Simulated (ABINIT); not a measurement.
Geometry relaxation of MoS2 (part 3 of 4)

The same run, continued: MoS2 (P-6m2, 3 atoms in the cell); Kohn-Sham DFT of a periodic cell, LDA, JTH PAW PBE v2.0, no spin polarisation (ABINIT 10.8.3); cutoff 653.07 eV, 6×6×1 k-mesh, fermi-dirac of 0.05 eV. The structure derives from a Materials Project entry.

Geometry of the input (Å; fractional positions):
```
3.1841  0.0000  0.0000
-1.5921  2.7575  0.0000
0.0000  0.0000  17.3346
Mo 0.0000  0.0000  0.0000
S  0.3333  0.6667  0.9105
S  0.3333  0.6667  0.0895
```

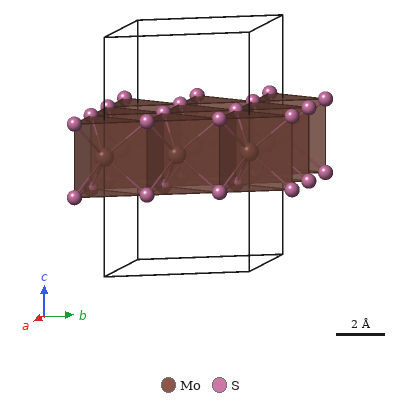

*The input geometry (polyhedral view of the 2 × 2 repeat of the cell, with the vacuum cut short, seen slightly off an axis; polyhedra are completed across the faces of the cell). An atom can appear more than once, as a periodic image.*

## The program's output, continued
```
 Cartesian coordinates (xcart) [bohr]
 -3.40068852857263E-28 -8.79896498753255E-29  0.00000000000000E+00
 -9.23453216881718E-16  3.41004013023581E+00  2.95529181527437E+01
 -9.23453216881718E-16  3.41004013023581E+00  2.93232821183163E+00
 Reduced coordinates (xred)
 -6.61777335212316E-29 -1.72020751496241E-29  0.00000000000000E+00
  3.33333333333333E-01  6.66666666666667E-01  9.09733539375915E-01
  3.33333333333333E-01  6.66666666666667E-01  9.02664606240848E-02
 Cartesian forces (fcart) [Ha/bohr]; max,rms= 8.95873E-04 4.22319E-04 (free atoms)
 -9.11777800304525E-29 -5.26415158437483E-29 -0.00000000000000E+00
  0.00000000000000E+00  0.00000000000000E+00 -8.95873435820860E-04
  9.11777800304525E-29  5.26415158437483E-29  8.95873435820860E-04
 Gradient of E wrt nuclear positions in reduced coordinates (gred)
  5.38529044630877E-28 -5.02701605143205E-44  0.00000000000000E+00
 -0.00000000000000E+00 -0.00000000000000E+00  2.91026692741192E-02
 -5.38529044630877E-28  5.02701605143205E-44 -2.91026692741192E-02
 Scale of Primitive Cell (acell) [bohr]
  5.90636276131108E+00  5.90636276139068E+00  3.24852463645753E+01
 Real space primitive translations (rprimd) [bohr]
  5.90636276131108E+00  0.00000000000000E+00  0.00000000000000E+00
 -2.95318138065554E+00  5.11506019535371E+00  0.00000000000000E+00
  0.00000000000000E+00  0.00000000000000E+00  3.24852463645753E+01
 Unitary Cell Volume (ucvol) [Bohr^3]=  9.81424806443403E+02
 Angles (23,13,12)= [degrees]
  9.00000000000000E+01  9.00000000000000E+01  1.19999999999554E+02
 Lengths [Bohr]
  5.90636276131108E+00  5.90636276139068E+00  3.24852463645753E+01
 Stress tensor in cartesian coordinates (strten) [Ha/bohr^3]
  2.34249258669909E-07  0.00000000000000E+00  0.00000000000000E+00
  0.00000000000000E+00  2.34249225506441E-07  0.00000000000000E+00
  0.00000000000000E+00  0.00000000000000E+00 -5.36149084567970E-06
 Total energy (etotal) [Ha]= -8.98492494166857E+01

 Difference of energy with previous step (new-old):
           Absolute (Ha)=-1.49095E-04
           Relative     =-1.65940E-06

--- Iteration: ( 5/60) Internal Cycle: (1/1)
--------------------------------------------------------------------------------

---SELF-CONSISTENT-FIELD CONVERGENCE--------------------------------------------

--- !BeginCycle
iteration_state: {dtset: 1, itime: 5, icycle: 1, }
solver: {iscf: 17, nstep: 100, nline: 4, wfoptalg: 10, }
tolerances: {tolvrs: 1.00E-09, }
...

     iter   Etot(hartree)      deltaE(h)  residm     nres2
 ETOT  1  -89.850338825618    -8.985E+01 1.235E-03 1.599E-01
 ETOT  2  -89.849806051033     5.328E-04 3.145E-06 1.932E-01
 ETOT  3  -89.849451238212     3.548E-04 1.295E-05 9.445E-03
 ETOT  4  -89.849388661997     6.258E-05 4.612E-07 3.305E-03
 ETOT  5  -89.849362579553     2.608E-05 1.393E-07 2.075E-03
 ETOT  6  -89.849314294149     4.829E-05 4.580E-08 1.020E-03
 ETOT  7  -89.849296299225     1.799E-05 1.494E-08 8.737E-04
 ETOT  8  -89.849269043721     2.726E-05 2.426E-08 6.551E-04
 ETOT  9  -89.849246011546     2.303E-05 1.918E-08 4.815E-04
 ETOT 10  -89.849229384530     1.663E-05 1.793E-08 3.527E-04
 ETOT 11  -89.849218258814     1.113E-05 1.975E-08 2.455E-04
 ETOT 12  -89.849214704842     3.554E-06 4.540E-09 2.050E-04
 ETOT 13  -89.849216563331    -1.858E-06 2.560E-09 1.959E-04
 ETOT 14  -89.849216463006     1.003E-07 8.830E-09 1.390E-04
 ETOT 15  -89.849219453034    -2.990E-06 1.314E-08 8.533E-05
 ETOT 16  -89.849218992450     4.606E-07 3.085E-10 9.144E-05
 ETOT 17  -89.849219040912    -4.846E-08 3.419E-11 9.083E-05
 ETOT 18  -89.849220392571    -1.352E-06 2.391E-09 6.893E-05
 ETOT 19  -89.849236843645    -1.645E-05 2.375E-08 2.927E-05
 ETOT 20  -89.849242970671    -6.127E-06 1.200E-08 1.253E-05
 ETOT 21  -89.849242197095     7.736E-07 1.086E-09 1.127E-05
 ETOT 22  -89.849249146994    -6.950E-06 2.767E-09 4.543E-06
 ETOT 23  -89.849253961736    -4.815E-06 2.801E-09 1.593E-06
 ETOT 24  -89.849253638409     3.233E-07 2.681E-10 3.191E-07
 ETOT 25  -89.849253978876    -3.405E-07 1.588E-10 2.338E-07
 ETOT 26  -89.849254128225    -1.493E-07 1.599E-10 1.249E-08
 ETOT 27  -89.849254145510    -1.728E-08 6.801E-11 2.022E-09
 ETOT 28  -89.849254145005     5.048E-10 1.254E-11 2.364E-09
 ETOT 29  -89.849254144208     7.965E-10 2.260E-12 2.718E-09
 ETOT 30  -89.849254147361    -3.152E-09 3.784E-12 1.889E-10

 At SCF step   30       nres2   =  1.89E-10 < tolvrs=  1.00E-09 =>converged.

 Cartesian components of stress tensor (hartree/bohr^3)
  sigma(1 1)= -8.25973284E-07  sigma(3 2)=  0.00000000E+00
  sigma(2 2)= -8.25973317E-07  sigma(3 1)=  0.00000000E+00
  sigma(3 3)= -7.15670267E-07  sigma(2 1)=  0.00000000E+00

--- !ResultsGS
iteration_state: {dtset: 1, itime: 5, icycle: 1, }
comment   : Summary of ground state results
lattice_vectors:
- [  5.9028057,   0.0000000,   0.0000000, ]
- [ -2.9514028,   5.1119797,   0.0000000, ]
- [  0.0000000,   0.0000000,  32.4778307, ]
lattice_lengths: [   5.90281,    5.90281,   32.47783, ]
lattice_angles: [ 90.000,  90.000, 120.000, ] # degrees, (23, 13, 12)
lattice_volume:   9.8001927E+02
convergence: {deltae: -3.152E-09, res2:  1.889E-10, residm:  3.784E-12, diffor: null, }
etotal    :  -8.98492541E+01
entropy   :   0.00000000E+00
fermie    :  -8.44861454E-03
cartesian_stress_tensor: # hartree/bohr^3
- [ -8.25973284E-07,   0.00000000E+00,   0.00000000E+00, ]
- [  0.00000000E+00,  -8.25973317E-07,   0.00000000E+00, ]
- [  0.00000000E+00,   0.00000000E+00,  -7.15670267E-07, ]
pressure_GPa:   2.3219E-02
xred      :
- [ -7.7522E-29,  -1.6212E-29,   0.0000E+00, Mo]
- [  3.3333E-01,   6.6667E-01,   9.0954E-01,  S]
- [  3.3333E-01,   6.6667E-01,   9.0459E-02,  S]
cartesian_forces: # hartree/bohr
- [ -0.00000000E+00,  -0.00000000E+00,  -0.00000000E+00, ]
- [ -0.00000000E+00,  -0.00000000E+00,  -3.15300945E-06, ]
- [ -0.00000000E+00,  -0.00000000E+00,   3.15300945E-06, ]
force_length_stats: {min:   0.00000000E+00, max:   3.15300945E-06, mean:   2.10200630E-06, }
...

 Integrated electronic density in atomic spheres:
 ------------------------------------------------
 Atom  Sphere_radius  Integrated_density
    1        2.20740         11.32643562
    2        1.90380          3.60241048
    3        1.90380          3.60241048

---OUTPUT-----------------------------------------------------------------------

 Cartesian coordinates (xcart) [bohr]
 -4.09747065261314E-28 -8.28750221693942E-29  0.00000000000000E+00
 -7.01342792310451E-16  3.40798643527741E+00  2.95399128884152E+01
 -7.01342792310451E-16  3.40798643527741E+00  2.93791778760306E+00
 Reduced coordinates (xred)
 -7.75216072128592E-29 -1.62119233244832E-29  0.00000000000000E+00
  3.33333333333333E-01  6.66666666666667E-01  9.09540824419273E-01
  3.33333333333333E-01  6.66666666666667E-01  9.04591755807272E-02
 Cartesian forces (fcart) [Ha/bohr]; max,rms= 3.15301E-06 1.48634E-06 (free atoms)
 -0.00000000000000E+00 -0.00000000000000E+00 -0.00000000000000E+00
 -0.00000000000000E+00 -0.00000000000000E+00 -3.15300945329474E-06
 -0.00000000000000E+00 -0.00000000000000E+00  3.15300945329474E-06
 Gradient of E wrt nuclear positions in reduced coordinates (gred)
  0.00000000000000E+00 -0.00000000000000E+00  0.00000000000000E+00
  0.00000000000000E+00 -0.00000000000000E+00  1.02402907143992E-04
 -0.00000000000000E+00 -0.00000000000000E+00 -1.02402907143992E-04
 Scale of Primitive Cell (acell) [bohr]
  5.90280565729995E+00  5.90280565737951E+00  3.24778306760183E+01
 Real space primitive translations (rprimd) [bohr]
  5.90280565729995E+00  0.00000000000000E+00  0.00000000000000E+00
 -2.95140282864998E+00  5.11197965291612E+00  0.00000000000000E+00
  0.00000000000000E+00  0.00000000000000E+00  3.24778306760183E+01
 Unitary Cell Volume (ucvol) [Bohr^3]=  9.80019268647075E+02
 Angles (23,13,12)= [degrees]
  9.00000000000000E+01  9.00000000000000E+01  1.19999999999554E+02
 Lengths [Bohr]
  5.90280565729995E+00  5.90280565737950E+00  3.24778306760183E+01
 Stress tensor in cartesian coordinates (strten) [Ha/bohr^3]
 -8.25973284085900E-07  0.00000000000000E+00  0.00000000000000E+00
  0.00000000000000E+00 -8.25973317306072E-07  0.00000000000000E+00
  0.00000000000000E+00  0.00000000000000E+00 -7.15670266525099E-07
 Total energy (etotal) [Ha]= -8.98492541473605E+01

 Difference of energy with previous step (new-old):
           Absolute (Ha)=-4.73067E-06
           Relative     =-5.26512E-08

 At Broyd/MD step   5, gradients are converged :
  max grad (force/stress) = 8.2597E-05 < tolmxf= 1.0000E-04 ha/bohr (free atoms)

================================================================================

 ----iterations are completed or convergence reached----

 Mean square residual over all n,k,spin=   36.379E-14; max=  37.838E-13
   0.0000  0.0000  0.0000    1  1.21585E-12 kpt; spin; max resid(k); each band:
  5.32E-15 5.66E-15 1.18E-15 1.18E-15 3.45E-13 4.58E-13 1.18E-12 1.12E-14
  1.12E-14 5.96E-13 1.53E-14 1.53E-14 1.22E-12 3.44E-14 3.44E-14 4.10E-14
  4.10E-14
   0.1667  0.0000  0.0000    1  3.78384E-12 kpt; spin; max resid(k); each band:
  5.40E-15 5.74E-15 3.29E-15 1.66E-15 3.59E-13 4.27E-13 1.19E-12 9.44E-14
  9.49E-13 1.72E-14 1.99E-14 8.28E-13 8.61E-13 3.78E-12 1.35E-12 4.10E-14
  4.52E-14
   0.3333  0.0000  0.0000    1  2.14939E-12 kpt; spin; max resid(k); each band:
  4.37E-15 9.31E-15 4.48E-15 2.38E-15 2.96E-13 3.34E-13 3.39E-13 4.48E-13
  5.24E-13 2.58E-14 5.75E-13 3.55E-14 4.23E-13 3.23E-14 1.37E-12 2.15E-12
  9.74E-14
   0.5000  0.0000  0.0000    1  9.57020E-13 kpt; spin; max resid(k); each band:
  2.81E-15 1.50E-14 2.79E-15 2.52E-15 2.12E-13 2.73E-13 1.77E-13 3.32E-13
  4.00E-13 2.80E-14 3.46E-13 3.79E-14 4.45E-13 1.36E-14 5.02E-13 9.57E-13
  3.62E-14
   0.1667  0.1667  0.0000    1  2.95373E-12 kpt; spin; max resid(k); each band:
  4.96E-15 6.81E-15 5.03E-15 2.56E-15 3.26E-13 3.66E-13 6.12E-13 5.25E-13
  3.24E-13 6.29E-13 4.69E-14 6.19E-13 2.50E-13 1.21E-12 8.93E-13 1.22E-12
  2.95E-12
   0.3333  0.1667  0.0000    1  1.11303E-12 kpt; spin; max resid(k); each band:
  3.79E-15 1.13E-14 3.74E-15 3.97E-15 2.39E-13 2.77E-13 1.75E-13 1.83E-13
  4.76E-13 4.06E-13 1.99E-13 4.13E-13 1.36E-13 6.02E-13 5.30E-13 5.29E-13
  1.11E-12
   0.3333  0.3333  0.0000    1  8.25249E-13 kpt; spin; max resid(k); each band:
  3.67E-15 6.37E-15 1.03E-14 3.31E-15 2.46E-13 2.23E-13 1.37E-13 3.86E-14
  1.06E-13 6.55E-13 3.15E-14 8.25E-13 5.97E-14 1.67E-14 1.77E-13 4.66E-13
  5.34E-13
 reduced coordinates (array xred) for    3 atoms
      -0.000000000000     -0.000000000000      0.000000000000
       0.333333333333      0.666666666667      0.909540824419
       0.333333333333      0.666666666667      0.090459175581
 rms dE/dt=  4.8273E-05; max dE/dt=  1.0240E-04; dE/dt below (all hartree)
    1       0.000000000000      0.000000000000      0.000000000000
    2       0.000000000000      0.000000000000      0.000102402907
    3       0.000000000000      0.000000000000     -0.000102402907

 cartesian coordinates (angstrom) at end:
    1     -0.00000000000000    -0.00000000000000     0.00000000000000
    2     -0.00000000000000     1.80342875539189    15.63184870200432
    3     -0.00000000000000     1.80342875539189     1.55467913965139

 cartesian forces (hartree/bohr) at end:
    1     -0.00000000000000    -0.00000000000000    -0.00000000000000
    2     -0.00000000000000    -0.00000000000000    -0.00000315300945
    3     -0.00000000000000    -0.00000000000000     0.00000315300945
 frms,max,avg= 1.4863429E-06 3.1530095E-06   0.000E+00  0.000E+00  0.000E+00 h/b

 cartesian forces (eV/Angstrom) at end:
    1     -0.00000000000000    -0.00000000000000    -0.00000000000000
    2     -0.00000000000000    -0.00000000000000    -0.00016213426497
    3     -0.00000000000000    -0.00000000000000     0.00016213426497
 frms,max,avg= 7.6430825E-05 1.6213426E-04   0.000E+00  0.000E+00  0.000E+00 e/A
 length scales=  5.902805657300  5.902805657380 32.477830676018 bohr
              =  3.123630232113  3.123630232155 17.186527841656 angstroms
 Fermi (or HOMO) energy (hartree) =  -0.00845   Average Vxc (hartree)=  -0.16986
 Eigenvalues (hartree) for nkpt=   7  k points:
 kpt#   1, nband= 17, wtk=  0.02778, kpt=  0.0000  0.0000  0.0000 (reduced coord)
  -2.27086   -1.32432   -1.31363   -1.31363   -0.56672   -0.51548   -0.25590   -0.13859
  -0.13859   -0.11168   -0.09524   -0.09524   -0.04630    0.06623    0.06623    0.07643
   0.07643
      occupation numbers for kpt#   1
   2.00000    2.00000    2.00000    2.00000    2.00000    2.00000    2.00000    2.00000
   2.00000    2.00000    2.00000    2.00000    2.00000    0.00000    0.00000    0.00000
   0.00000
 kpt#   2, nband= 17, wtk=  0.16667, kpt=  0.1667  0.0000  0.0000 (reduced coord)
  -2.27041   -1.32345   -1.31794   -1.31460   -0.55078   -0.50904   -0.23978   -0.16745
  -0.15354   -0.12217   -0.11687   -0.08091   -0.05510    0.04479    0.05767    0.06089
   0.08936
      occupation numbers for kpt#   2
   2.00000    2.00000    2.00000    2.00000    2.00000    2.00000    2.00000    2.00000
   2.00000    2.00000    2.00000    2.00000    2.00000    0.00000    0.00000    0.00000
   0.00000
 kpt#   3, nband= 17, wtk=  0.16667, kpt=  0.3333  0.0000  0.0000 (reduced coord)
  -2.26951   -1.32635   -1.32171   -1.31654   -0.51342   -0.49425   -0.24189   -0.20207
  -0.18693   -0.14792   -0.10271   -0.08833   -0.08046    0.04536    0.04608    0.08772
   0.11703
      occupation numbers for kpt#   3
   2.00000    2.00000    2.00000    2.00000    2.00000    2.00000    2.00000    2.00000
   2.00000    2.00000    2.00000    2.00000    2.00000    0.00000    0.00000    0.00000
   0.00000
 kpt#   4, nband= 17, wtk=  0.08333, kpt=  0.5000  0.0000  0.0000 (reduced coord)
  -2.26906   -1.33045   -1.32082   -1.31750   -0.48992   -0.48552   -0.26277   -0.22550
  -0.19578   -0.16024   -0.11267   -0.07299   -0.06580    0.04819    0.06653    0.10383
   0.12482
      occupation numbers for kpt#   4
   2.00000    2.00000    2.00000    2.00000    2.00000    2.00000    2.00000    2.00000
   2.00000    2.00000    2.00000    2.00000    2.00000    0.00000    0.00000    0.00000
   0.00000
 kpt#   5, nband= 17, wtk=  0.16667, kpt=  0.1667  0.1667  0.0000 (reduced coord)
  -2.26974   -1.32348   -1.32214   -1.31688   -0.52378   -0.49809   -0.22970   -0.18328
  -0.18176   -0.16294   -0.11377   -0.07841   -0.07193    0.02941    0.05454    0.06002
   0.12009
      occupation numbers for kpt#   5
   2.00000    2.00000    2.00000    2.00000    2.00000    2.00000    2.00000    2.00000
   2.00000    2.00000    2.00000    2.00000    2.00000    0.00000    0.00000    0.00000
   0.00000
 kpt#   6, nband= 17, wtk=  0.33333, kpt=  0.3333  0.1667  0.0000 (reduced coord)
  -2.26906   -1.32836   -1.32083   -1.31969   -0.49083   -0.48474   -0.24491   -0.22928
  -0.18495   -0.16357   -0.12942   -0.10510   -0.05999    0.04447    0.06862    0.08389
   0.12896
      occupation numbers for kpt#   6
   2.00000    2.00000    2.00000    2.00000    2.00000    2.00000    2.00000    2.00000
   2.00000    2.00000    2.00000    2.00000    2.00000    0.00000    0.00000    0.00000
   0.00000
 kpt#   7, nband= 17, wtk=  0.05556, kpt=  0.3333  0.3333  0.0000 (reduced coord)
  -2.26883   -1.32632   -1.32436   -1.32039   -0.47869   -0.47867   -0.24995   -0.21743
  -0.19772   -0.17227   -0.15116   -0.12196   -0.04227    0.02596    0.06957    0.09652
   0.14995
      occupation numbers for kpt#   7
   2.00000    2.00000    2.00000    2.00000    2.00000    2.00000    2.00000    2.00000
   2.00000    2.00000    2.00000    2.00000    2.00000    0.00000    0.00000    0.00000
   0.00000
 Fermi (or HOMO) energy (eV) =  -0.22990   Average Vxc (eV)=  -4.62220
 Eigenvalues (   eV  ) for nkpt=   7  k points:
 kpt#   1, nband= 17, wtk=  0.02778, kpt=  0.0000  0.0000  0.0000 (reduced coord)
 -61.79324  -36.03666  -35.74559  -35.74559  -15.42114  -14.02700   -6.96332   -3.77124
  -3.77124   -3.03896   -2.59156   -2.59156   -1.25976    1.80230    1.80230    2.07987
   2.07987
 kpt#   2, nband= 17, wtk=  0.16667, kpt=  0.1667  0.0000  0.0000 (reduced coord)
 -61.78103  -36.01301  -35.86309  -35.77213  -14.98741  -13.85162   -6.52484   -4.55665
  -4.17813   -3.32432   -3.18025   -2.20174   -1.49941    1.21893    1.56923    1.65692
   2.43159
 kpt#   3, nband= 17, wtk=  0.16667, kpt=  0.3333  0.0000  0.0000 (reduced coord)
 -61.75652  -36.09194  -35.96543  -35.82480  -13.97082  -13.44912   -6.58206   -5.49870
  -5.08660   -4.02507   -2.79475   -2.40364   -2.18944    1.23421    1.25378    2.38691
   3.18463
 kpt#   4, nband= 17, wtk=  0.08333, kpt=  0.5000  0.0000  0.0000 (reduced coord)
 -61.74422  -36.20347  -35.94148  -35.85091  -13.33136  -13.21157   -7.15037   -6.13618
  -5.32751   -4.36040   -3.06598   -1.98617   -1.79053    1.31120    1.81027    2.82544
   3.39662
 kpt#   5, nband= 17, wtk=  0.16667, kpt=  0.1667  0.1667  0.0000 (reduced coord)
 -61.76266  -36.01385  -35.97738  -35.83403  -14.25289  -13.55365   -6.25052   -4.98739
  -4.94585   -4.43384   -3.09582   -2.13372   -1.95733    0.80027    1.48423    1.63325
   3.26794
 kpt#   6, nband= 17, wtk=  0.33333, kpt=  0.3333  0.1667  0.0000 (reduced coord)
 -61.74423  -36.14646  -35.94155  -35.91069  -13.35606  -13.19034   -6.66443   -6.23906
  -5.03278   -4.45096   -3.52173   -2.85979   -1.63238    1.21009    1.86736    2.28282
   3.50912
 kpt#   7, nband= 17, wtk=  0.05556, kpt=  0.3333  0.3333  0.0000 (reduced coord)
 -61.73807  -36.09092  -36.03774  -35.92962  -13.02579  -13.02531   -6.80152   -5.91668
  -5.38029   -4.68783   -4.11323   -3.31865   -1.15013    0.70635    1.89307    2.62651
   4.08026
 Total charge density [el/Bohr^3]
)     Maximum=    1.3276E+00  at reduced coord.    0.0000    0.0000    0.0000
)Next maximum=    1.3106E+00  at reduced coord.    0.0000    0.0000    0.9956
)     Minimum=   -2.1276E-01  at reduced coord.    0.3250    0.6500    0.0889
)Next minimum=   -2.1276E-01  at reduced coord.    0.3250    0.6750    0.0889
   Integrated=    2.6000E+01

--- !EnergyTerms
iteration_state     : {dtset: 1, itime: 5, icycle: 1, }
comment             : Components of total free energy in Hartree
kinetic             :  1.87153101235130E+01
hartree             :  2.32193579021593E+02
xc                  : -1.12384978357106E+01
Ewald energy        :  1.53636009204927E+02
psp_core            :  9.06713471258495E-01
local_psp           : -4.96469907033819E+02
PAW spherical_terms :  1.24075302474546E+01
internal            : -8.98492628007841E+01
'-kT*entropy'       : -8.75605587232999E-11
total_energy        : -8.98492628008716E+01
total_energy_eV     : -2.44492299399117E+03
...
```

Time and hardware: the LDA cell relaxation behind this (3 atoms in its input) took 4.7 min of wall time on one thread of Arm Neoverse V2. The command was `abinit run.abi > log 2>&1`. The host was shared with other jobs, which can slow a run.
